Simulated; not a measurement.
**C: density, localisation and related maps**

Input file:

```
crystal:
  lattice:
    - [4.7749561441, 0.0, 0.0]
    - [-2.3874780721, 4.1352333227, 0.0]
    - [0.0, 0.0, 4.1319840994]
  atoms:
    - { symbol: C, position: [0.6699045651, 0.3400883619, 0.1834601066] }
    - { symbol: C, position: [0.3365712317, 0.6734216952, 0.1834601066] }
    - { symbol: C, position: [0.6699045651, 0.3400883619, 0.8165398934] }
    - { symbol: C, position: [0.3365712317, 0.6734216952, 0.8165398934] }
    - { symbol: C, position: [0.4862746196, 0.4899523242, 0.3395339646] }
    - { symbol: C, position: [0.0033857245, 0.4894741896, 0.3395339646] }
    - { symbol: C, position: [0.5038638591, 0.0070634291, 0.3395339646] }
    - { symbol: C, position: [0.4862746196, 0.4899523242, 0.6604660354] }
    - { symbol: C, position: [0.5038638591, 0.0070634291, 0.6604660354] }
    - { symbol: C, position: [0.0033857245, 0.4894741896, 0.6604660354] }
basis:
  ecutwfc: 420
kpoints:
  mp_grid: { grid: [12, 12, 10] }
hamiltonian:
  xc: lda
scf:
  occupations: { method: gaussian, width: 0.15 }
output:
  forces: true
  stress: true
  eigenvalues: true
  write_density: true
  write_potential: true
  elf: true
  volumetric_format: npy
```

Launched as:

```sh
dft run input.yaml --threads 2 --pin off --max-ram 5120MiB --backend cpu --events-out ev --progress --plain --runs-dir out
```

Below, planes, directions and counts refer to the conventional cell (a = 4.13 Å, b = 4.77 Å, c = 8.27 Å, α = 90.00°, β = 90.00°, γ = 90.00°).

Space group Amm2 (the run itself found Pm); not relaxed (largest force 1.1 eV/Å).

Method: DFT LDA, scalar-relativistic, plane waves, PAW.

The density is the valence pseudo-density of a PAW calculation; it isn't the true density close to the nuclei.

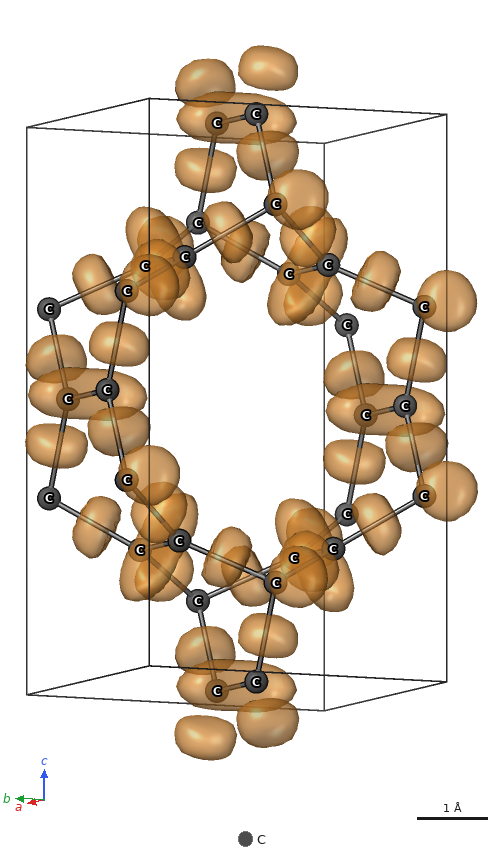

Figure 1. Isosurface of the electron localisation function at 0.8 (orange), seen at an oblique angle. Core shells and regions of very low density are left out. Sticks mark near contacts.

Question: Where are the electrons localised?

Answer: The surface consists of 34 regions between bonded C–C atoms, counted in one cell of 20 atoms. Regions shared between cells count once. Along the contacts the grid gives the following. C–C (1.33 Å): the ELF peaks at about 0.90 between the atoms. C–C (1.52 Å): the ELF peaks at about 0.95 between the atoms.

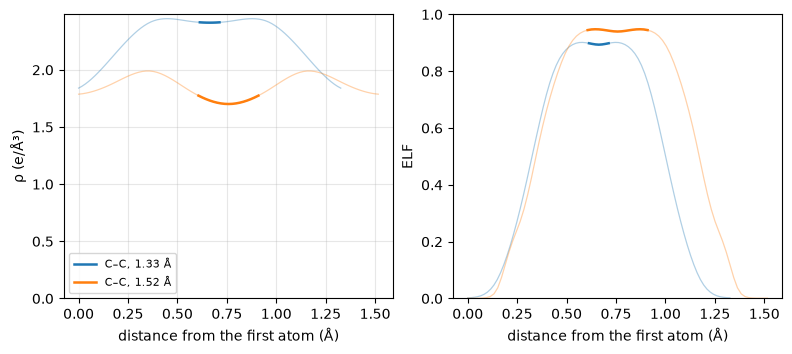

Figure 2. Valence pseudo-density and electron localisation function along straight lines between neighbouring atoms. Thin, pale parts lie inside the atomic spheres.

Question: Compare the contacts.

Answer: C–C (1.33 Å): ρ is about 2.4 e/Å³ halfway; the ELF peaks at about 0.90 between the atoms.
C–C (1.52 Å): ρ is about 1.7 e/Å³ halfway; the ELF peaks at about 0.95 between the atoms.

Question: Metal or insulator at this level of theory?

Answer: It is gapless in this calculation (a metal or semimetal).

Run time: the LDA single point behind this (10 atoms in its input) needed 56 s of wall time on 2 threads of virtual AMD Turin (Zen 5), with a peak memory of 1 GiB. The host was shared, so the time is rough. The program was a development build.
